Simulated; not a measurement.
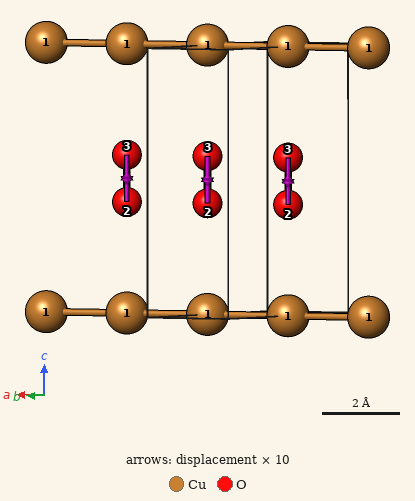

A relaxation of a crystal of CuO2 (set up in Pmmm). The starting structure is drawn; purple arrows show the displacements (the part carried along by the change of the cell is left out), magnified 10 times.

The picture is a ball-and-stick view of the cell of the calculation, repeated 2 × 1 × 1 with one cell outlined, seen from a free direction.

Case: no spin polarisation.

Computed with DFT PBE, scalar-relativistic, plane waves, PAW. (plane-wave cutoff 420 eV; k-point mesh 18 × 8 × 6; occupations gaussian; smearing width 0.1 eV; no spin polarisation; cell and atoms relaxed; force threshold 0.01 eV/Å; at most 60 steps)

### Atoms of which element are displaced furthest, and by how much?

Oxygen: up to 0.086 Å, against 0.000 Å for copper.

### What did the optimiser do to the structure, and how much energy did it gain?

After 16 accepted moves (21 points after the start) the energy has fallen by 23.0 meV per atom. The largest force component goes from 0.57 to 0.00059 eV/Å. The pressure goes from −1.23 to 0.00 GPa. The line search rejected the trial step at point 10 of the run, counted from 0. At 4 points the geometry stayed and the basis and grid were re-selected for the new cell (energy shift of 0.7 meV per atom at most each time). The largest moves relative to the cell, 0.086 Å, are those of O2 and O3. O2 goes along +c. Cu stays in place. The volume changes by +2.5 %, with a 2.421 → 2.295 Å (−5.2 %), b 6.446 → 6.191 Å (−4.0 %), c 7.067 → 7.957 Å (+12.6 %). Near-neighbour distances that change, for instance: Cu1–Cu1 2.421 → 2.295 Å, O2–O3 1.238 → 1.221 Å. The space group stays Pmmm (No. 47). The run took 4.5 min on 1 thread of Intel(R) Xeon(R) 6975P-C (Granite Rapids) (shared host), peak memory 0.7 GiB.

Limits of the set-up: an odd number of electrons was run without spin polarisation, which fails if the electron would localise.
